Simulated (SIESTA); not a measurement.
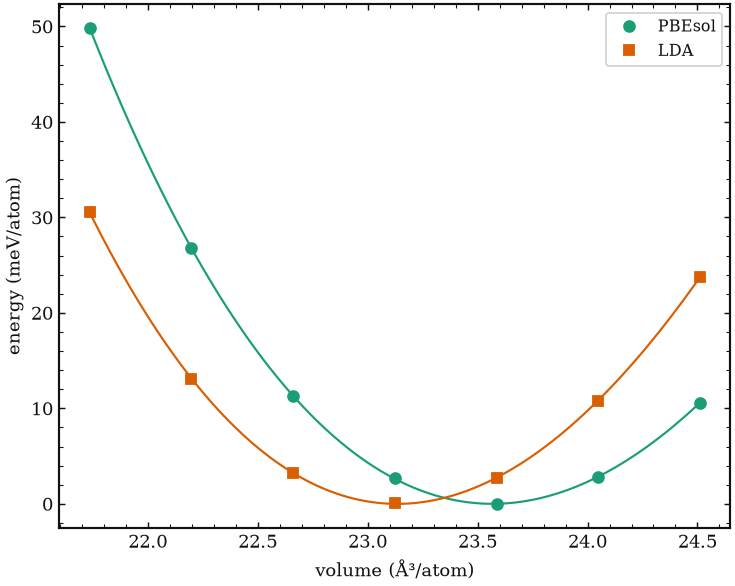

The figure shows the energy against volume, with one curve for each functional, for La₂O₃ (space group P321).

Calculation (SIESTA 5.4.2): DFT in numerical atomic orbitals with pseudopotentials, no spin polarisation; energies at scaled volumes of the given cell, shape and fractions fixed, counted from the fit's minimum, third-order Birch-Murnaghan fit. All runs: no spin polarisation.

- k mesh: 4×4×6
- occupations: Fermi–Dirac
- smearing width: 0.05 eV
- potentials: PseudoDojo 0.4 standard, converted to PSML, two zetas on semicore shells

Q: Order the curves by fitted equilibrium volume, smallest first.

A: LDA 23.134, PBEsol 23.568 Å³/atom.

Q: Order the curves by fitted bulk modulus, smallest first.

A: PBEsol 96.6, LDA 103.2 GPa.

Caveats: mulliken charges mean little with such far-reaching orbitals; potentials made for another functional (LDA); the atomic fractions, and in a volume scan the shape, are frozen while scaling, which makes layered, chain and framework solids too stiff.

Wall-clock times with 5 atoms in the input: LDA single point (7 runs), 2.2 to 2.9 min each; PBEsol single point (7 runs), 2.4 to 3 min each; LDA equation of state, 18 min; PBEsol equation of state, 19 min. They ran on one thread of AMD EPYC 7R43 (Zen 3). This isn't a like-for-like benchmark. The hosts were shared with other jobs.
